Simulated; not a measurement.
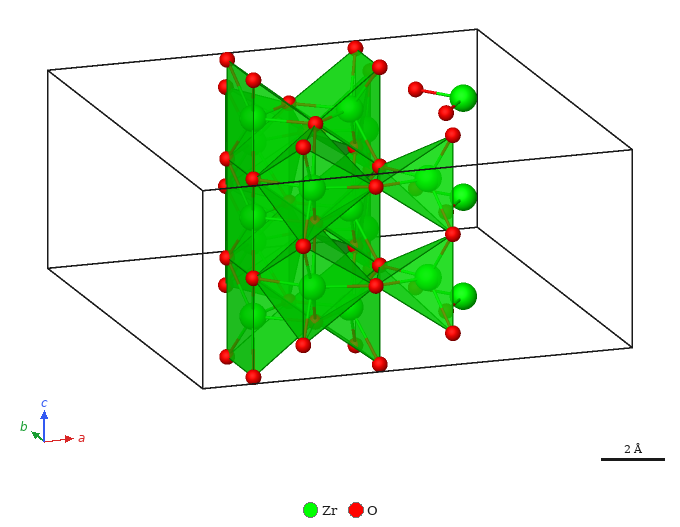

Figure 1. The structure as given in the input (polyhedral view of the 2 repeat of the cell, with the vacuum cut short, seen slightly off an axis; polyhedra are completed across the faces of the cell). An atom can appear more than once, as a periodic image.

# ZrO₂: single-point calculation (part 1 of 2)

System: ZrO₂ (21 atoms in the cell).
Method: DFT, PBEsol, plane waves, PAW, Ueff = 40 eV on Zr d, no spin polarisation.

The structure derives from an entry of the Crystallography Open Database. Some settings of this run were made unusual or wrong on purpose.

### Output
```
Zr: projections on atomic orbitals take those of the free atom [Ar 3d10] 4s2 4p6 4d2 5s2, of charge +0.00 (hamiltonian.pseudopotentials.projection_atoms); the dataset's partial waves leave at most 4.4e-6 of an orbital's norm unspanned inside its sphere
O: projections on atomic orbitals take those of the free atom [He] 2s2 2p4, of charge +0.00 (hamiltonian.pseudopotentials.projection_atoms); the dataset's partial waves leave at most 1.9e-8 of an orbital's norm unspanned inside its sphere
Engine: dft, aarch64-unknown-linux-gnu
Pseudopotentials: kind: paw
Pseudopotential: Zr, paw, valence charge 12, recommended cutoff 420 eV (normal), Zr.paw
Pseudopotential: O, paw, valence charge 6, recommended cutoff 420 eV (normal), O.paw
Functional definition: PBEsol
  exchange = pbesol_x
  correlation = pbesol_c
Crystal: 21 atoms, lattice volume = 900.156 Å³
Basis set: ecut = 420 eV, 17669 PW (Γ), exchange–correlation on 240×240×48 points (8 copies of the dense FFT grid, shifted against one another)
Bands: 105, of which v1, the nominal top of the filled ones, is band 84 counted from 1 (83 counted from 0)
Symmetry: 4 space group operations
Space group: Pmm2 (ITA 25), of the structure as read, at distance tolerance 9.7e-5 Å
k-points: 5 of 9
Non-local potential: Zr, projectors of the file, l = 0: 3, l = 1: 2, l = 2: 2, l = 3: 2
Non-local potential: O, projectors of the file, l = 0: 2, l = 1: 2, l = 2: 1
PAW form: soft (Blöchl's): semilocal exchange-correlation on the pseudo side does not see the compensation charge
PAW frozen core: Zr, regenerated for the run's functional, and the local potential with it (the file was generated under x = pbe(κ = 0.804, μ = 0.2195149727645171), c = pbe(β = 0.06672455060314922))
PAW frozen core: O, regenerated for the run's functional, and the local potential with it (the file was generated under x = pbe(κ = 0.804, μ = 0.2195149727645171), c = pbe(β = 0.06672455060314922))
PAW one-centre angular grid: Zr, 590 points (default); XC on 64 Gauss nodes
PAW one-centre angular grid: O, 110 points (default); XC on 64 Gauss nodes
Initial density: superposition of atomic densities (neutral atoms: chi_scale 0, normalization atom)
Initial wavefunctions: pseudopotential atomic-orbital guess
Functional: x = pbesol(κ = 0.804, μ = 0.12345679012345678), c = pbesol(β = 0.046)
SCF iter   1: F=—  HF=-36685.003853 eV  |F-HF|=—  |Δ(HF+E_count)|=         —  Δρ=1.51e-1  dr2=2.49e2  ethr=3.10e-3  ⟨swp⟩=12.2  Hψ=3297  notcnv=0  defer=39
preconditioner: auto → Resta (q_TF=auto, 2.062 Å⁻¹)  ε∞=1.5  [insulator: Δε(μ)=6.310 eV  Ē_g=21.589 eV  σ=0.050 eV  W_gap=1.00  n_scr=118 (ndim 8)  ℏωp=15.4 eV  f_vac=0.612  D(μ)=0.00/eV (n_scr^D=0)  ε∞_Penn≈1.5  vacuum switching on, ρ_ref=3.4e-2 e/Å³]
SCF iter   2: F=—  HF=-36646.767736 eV  |F-HF|=—  |Δ(HF+E_count)|=    3.82e1  Δρ=1.22e-1  dr2=5.39e2  ethr=3.10e-3  ⟨swp⟩=11.4  Hψ=2573  notcnv=0  defer=79
preconditioner: auto → LDOS  [metal: Δε(μ)=0.024 eV  Ē_g=10.718 eV  σ=0.050 eV  W_gap=0.27  n_scr=118 (ndim 8)  ℏωp=13.1 eV  f_vac=0.637  D(μ)=16.92/eV (n_scr^D=68)  β→1.0]
SCF iter   3: F=—  HF=-36627.639168 eV  |F-HF|=—  |Δ(HF+E_count)|=    1.91e1  Δρ=4.19e-2  dr2=1.95e1  ethr=3.10e-3  ⟨swp⟩=10.0  Hψ=1831  notcnv=0  defer=58
SCF iter   4: F=—  HF=-36627.405579 eV  |F-HF|=—  |Δ(HF+E_count)|=   2.34e-1  Δρ=3.66e-2  dr2=1.75e1  ethr=3.10e-3  ⟨swp⟩=4.8  Hψ=1230  notcnv=0  defer=78
SCF iter   5: F=—  HF=-36628.850111 eV  |F-HF|=—  |Δ(HF+E_count)|=    1.44e0  Δρ=3.72e-2  dr2=2.12e1  ethr=3.10e-3  ⟨swp⟩=5.0  Hψ=1179  notcnv=0  defer=75
SCF iter   6: F=—  HF=-36626.986459 eV  |F-HF|=—  |Δ(HF+E_count)|=    1.86e0  Δρ=2.54e-2  dr2=1.13e1  ethr=3.10e-3  ⟨swp⟩=4.0  Hψ=905  notcnv=0  defer=76
SCF iter   7: F=—  HF=-36626.325813 eV  |F-HF|=—  |Δ(HF+E_count)|=   6.61e-1  Δρ=2.24e-2  dr2=7.70e0  ethr=3.10e-3  ⟨swp⟩=3.0  Hψ=651  notcnv=0  defer=77
SCF iter   8: F=—  HF=-36626.106533 eV  |F-HF|=—  |Δ(HF+E_count)|=   2.19e-1  Δρ=1.71e-2  dr2=3.81e0  ethr=3.10e-3  ⟨swp⟩=2.2  Hψ=570  notcnv=0  defer=77
SCF iter   9: F=—  HF=-36625.955763 eV  |F-HF|=—  |Δ(HF+E_count)|=   1.51e-1  Δρ=1.31e-2  dr2=2.05e0  ethr=2.27e-3  ⟨swp⟩=2.0  Hψ=710  notcnv=0  defer=80
SCF iter  10: F=—  HF=-36626.472804 eV  |F-HF|=—  |Δ(HF+E_count)|=   5.17e-1  Δρ=3.17e-2  dr2=2.11e1  ethr=1.22e-3  ⟨swp⟩=3.0  Hψ=561  notcnv=0  defer=80  recentre
SCF iter  11: F=—  HF=-36625.963587 eV  |F-HF|=—  |Δ(HF+E_count)|=   5.09e-1  Δρ=1.25e-2  dr2=3.06e0  ethr=1.22e-3  ⟨swp⟩=4.2  Hψ=651  notcnv=0  defer=75
SCF iter  12: F=—  HF=-36626.030806 eV  |F-HF|=—  |Δ(HF+E_count)|=   6.72e-2  Δρ=9.01e-3  dr2=1.02e0  ethr=1.22e-3  ⟨swp⟩=2.0  Hψ=515  notcnv=0  defer=75
SCF iter  13: F=—  HF=-36626.031619 eV  |F-HF|=—  |Δ(HF+E_count)|=   8.12e-4  Δρ=8.34e-3  dr2=9.27e-1  ethr=6.06e-4  ⟨swp⟩=2.6  Hψ=614  notcnv=0  defer=75
SCF iter  14: F=—  HF=-36626.047576 eV  |F-HF|=—  |Δ(HF+E_count)|=   1.60e-2  Δρ=6.51e-3  dr2=7.50e-1  ethr=5.52e-4  ⟨swp⟩=2.4  Hψ=571  notcnv=0  defer=76
SCF iter  15: F=—  HF=-36626.047143 eV  |F-HF|=—  |Δ(HF+E_count)|=   4.33e-4  Δρ=6.38e-3  dr2=7.26e-1  ethr=4.46e-4  ⟨swp⟩=1.8  Hψ=533  notcnv=0  defer=76
SCF iter  16: F=—  HF=-36626.031706 eV  |F-HF|=—  |Δ(HF+E_count)|=   1.54e-2  Δρ=5.05e-3  dr2=5.40e-1  ethr=4.32e-4  ⟨swp⟩=1.0  Hψ=447  notcnv=0  defer=76
SCF iter  17: F=—  HF=-36626.031344 eV  |F-HF|=—  |Δ(HF+E_count)|=   3.61e-4  Δρ=7.31e-3  dr2=9.69e-1  ethr=3.21e-4  ⟨swp⟩=1.8  Hψ=483  notcnv=0  defer=76
SCF iter  18: F=—  HF=-36626.027237 eV  |F-HF|=—  |Δ(HF+E_count)|=   4.11e-3  Δρ=1.22e-3  dr2=1.88e-2  ethr=3.21e-4  ⟨swp⟩=1.8  Hψ=489  notcnv=0  defer=76
SCF iter  19: F=—  HF=-36626.028868 eV  |F-HF|=—  |Δ(HF+E_count)|=   1.63e-3  Δρ=9.22e-4  dr2=9.68e-3  ethr=1.12e-5  ⟨swp⟩=2.0  Hψ=544  notcnv=0  defer=77
SCF iter  20: F=—  HF=-36626.029022 eV  |F-HF|=—  |Δ(HF+E_count)|=   1.54e-4  Δρ=4.96e-4  dr2=1.80e-3  ethr=5.76e-6  ⟨swp⟩=1.4  Hψ=449  notcnv=0  defer=77
SCF iter  21: F=—  HF=-36626.031308 eV  |F-HF|=—  |Δ(HF+E_count)|=   2.29e-3  Δρ=6.73e-4  dr2=7.25e-3  ethr=1.07e-6  ⟨swp⟩=2.2  Hψ=605  notcnv=0  defer=77  recentre
SCF iter  22: F=—  HF=-36626.032461 eV  |F-HF|=—  |Δ(HF+E_count)|=   1.15e-3  Δρ=3.14e-4  dr2=9.70e-4  ethr=1.07e-6  ⟨swp⟩=1.8  Hψ=533  notcnv=0  defer=77
SCF iter  23: F=—  HF=-36626.033228 eV  |F-HF|=—  |Δ(HF+E_count)|=   7.68e-4  Δρ=9.62e-4  dr2=1.85e-2  ethr=5.77e-7  ⟨swp⟩=2.4  Hψ=700  notcnv=0  defer=77  recentre
SCF iter  24: F=—  HF=-36626.033209 eV  |F-HF|=—  |Δ(HF+E_count)|=   1.93e-5  Δρ=1.66e-4  dr2=2.69e-4  ethr=5.77e-7  ⟨swp⟩=1.2  Hψ=488  notcnv=0  defer=77
SCF iter  25: F=—  HF=-36626.033202 eV  |F-HF|=—  |Δ(HF+E_count)|=   6.70e-6  Δρ=8.99e-5  dr2=4.16e-5  ethr=1.60e-7  ⟨swp⟩=2.4  Hψ=696  notcnv=0  defer=78
SCF iter  26: F=—  HF=-36626.033305 eV  |F-HF|=—  |Δ(HF+E_count)|=   1.03e-4  Δρ=6.93e-5  dr2=2.16e-5  ethr=2.48e-8  ⟨swp⟩=2.8  Hψ=782  notcnv=0  defer=78
SCF iter  27: F=—  HF=-36626.033376 eV  |F-HF|=—  |Δ(HF+E_count)|=   7.04e-5  Δρ=5.47e-5  dr2=2.40e-5  ethr=1.28e-8  ⟨swp⟩=2.8  Hψ=786  notcnv=0  defer=78
SCF iter  28: F=—  HF=-36626.033392 eV  |F-HF|=—  |Δ(HF+E_count)|=   1.64e-5  Δρ=3.95e-5  dr2=7.53e-6  ethr=1.28e-8  ⟨swp⟩=2.0  Hψ=530  notcnv=0  defer=78
SCF iter  29: F=—  HF=-36626.033393 eV  |F-HF|=—  |Δ(HF+E_count)|=   1.15e-6  Δρ=3.49e-5  dr2=4.97e-6  ethr=4.48e-9  ⟨swp⟩=3.0  Hψ=807  notcnv=0  defer=78
SCF iter  30: F=—  HF=-36626.033404 eV  |F-HF|=—  |Δ(HF+E_count)|=   1.04e-5  Δρ=2.73e-5  dr2=3.77e-6  ethr=2.96e-9  ⟨swp⟩=3.0  Hψ=835  notcnv=0  defer=78
SCF iter  31: F=—  HF=-36626.033414 eV  |F-HF|=—  |Δ(HF+E_count)|=   1.09e-5  Δρ=1.97e-5  dr2=2.08e-6  ethr=2.24e-9  ⟨swp⟩=3.0  Hψ=828  notcnv=0  defer=78
SCF iter  32: F=—  HF=-36626.033419 eV  |F-HF|=—  |Δ(HF+E_count)|=   4.95e-6  Δρ=1.54e-5  dr2=1.22e-6  ethr=1.24e-9  ⟨swp⟩=3.2  Hψ=808  notcnv=0  defer=78
SCF iter  33: F=—  HF=-36626.033422 eV  |F-HF|=—  |Δ(HF+E_count)|=   2.47e-6  Δρ=1.22e-5  dr2=9.08e-7  ethr=7.26e-10  ⟨swp⟩=3.0  Hψ=717  notcnv=0  defer=78
SCF iter  34: F=—  HF=-36626.033425 eV  |F-HF|=—  |Δ(HF+E_count)|=   2.67e-6  Δρ=8.51e-6  dr2=4.50e-7  ethr=5.40e-10  ⟨swp⟩=3.0  Hψ=797  notcnv=0  defer=78
SCF iter  35: F=—  HF=-36626.033425 eV  |F-HF|=—  |Δ(HF+E_count)|=   8.51e-7  Δρ=6.60e-6  dr2=2.58e-7  ethr=2.68e-10  ⟨swp⟩=3.0  Hψ=981  notcnv=0  defer=78
SCF iter  36: F=—  HF=-36626.033426 eV  |F-HF|=—  |Δ(HF+E_count)|=   2.40e-7  Δρ=5.77e-6  dr2=1.82e-7  ethr=1.53e-10  ⟨swp⟩=2.0  Hψ=794  notcnv=0  defer=78
SCF iter  37: F=—  HF=-36626.033426 eV  |F-HF|=—  |Δ(HF+E_count)|=   4.90e-7  Δρ=4.20e-6  dr2=1.06e-7  ethr=1.08e-10  ⟨swp⟩=3.0  Hψ=953  notcnv=0  defer=78
SCF iter  38: F=-36626.033427 eV  HF=-36626.033426 eV  |F-HF|=6.22e-7  |Δ(HF+E_count)|=   5.36e-8  Δρ=3.39e-6  dr2=6.42e-8  ethr=5.95e-11  ⟨swp⟩=30.4  Hψ=4507  notcnv=0
SCF 1 converged in 38 iterations: F = -36626.033427 eV  dr2 = 6.42e-8
  greatest PAW one-centre occupation: 0.995 electrons in one spin orbital (limit 2), on the Zr atom at site 17 (counted from 0), in its partial waves of l = 0
```

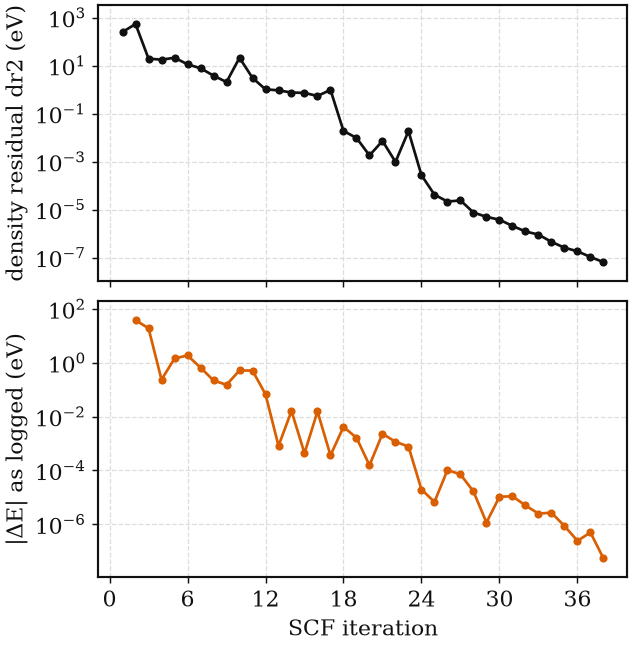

Figure 2. Convergence of the self-consistent field: density residual dr2 and size of the energy change against the SCF iteration. The residual falls unevenly and jumps up by a factor of two or more 4 times on the way down.

```
SCF converged after 38 iterations
Free energy (F): -36626.033427 eV
Harris-Foulkes:  -36626.033426 eV  (|F-HF|=6.22e-7)
Internal energy: -36625.986899 eV  (E = F + TS)
E sigma→0 (E₀):  -36626.010163 eV
Entropy (-TS):   -0.046528 eV (-2.216 meV/atom)
Fermi energy:    -0.513445 eV
--- Per-component energies (eV) ---
  E_band       = -2815.581149
  E_kinetic    = 4912.772444
  E_local      = -84505.451270  (includes V_loc(G=0)·N_el)
  E_nonlocal   = 1193.760925
  E_hartree    = 39628.881922
  E_xc         = -2168.436950
  E_vxc        = -2671.201083  (∫ρ·V_xc dr)
  E_hubbard    = 63.682684  (on-site DFT+U / exact-exchange correction)
  E_vhub       = 59.349163  (the Hubbard potential's part of the band-sum identity)
  E_paw        = -22427.735047  (= ΣΔE_a)
  E_vpaw       = -1062.602314  (= ΣTr[D̂ρ^β])
  E_aug_tail   = 0.036309  (compensation charges beyond the density's cutoff)
  E_ewald      = 26674.848009
  E_core_change = 1.654074  (= ΣΔE_core)
  E_smearing   = -0.046528  (= −TS)
  E_closure    = -0.000000  (closes the sum)
  Σ components = -36626.033427   (vs F -36626.033427, Δ=0.00e0)
```

Timing: a run of the calculation behind this (21 atoms in its input) needed 61 s of wall time on 4 threads of Arm Neoverse V2, with a peak memory of 2.2 GiB. Command: `dft run input.yaml --threads 4 --pin off --max-ram 11264MiB --backend cpu --events-out ev --progress --plain --runs-dir out`. The host was shared, and the program was a development build.
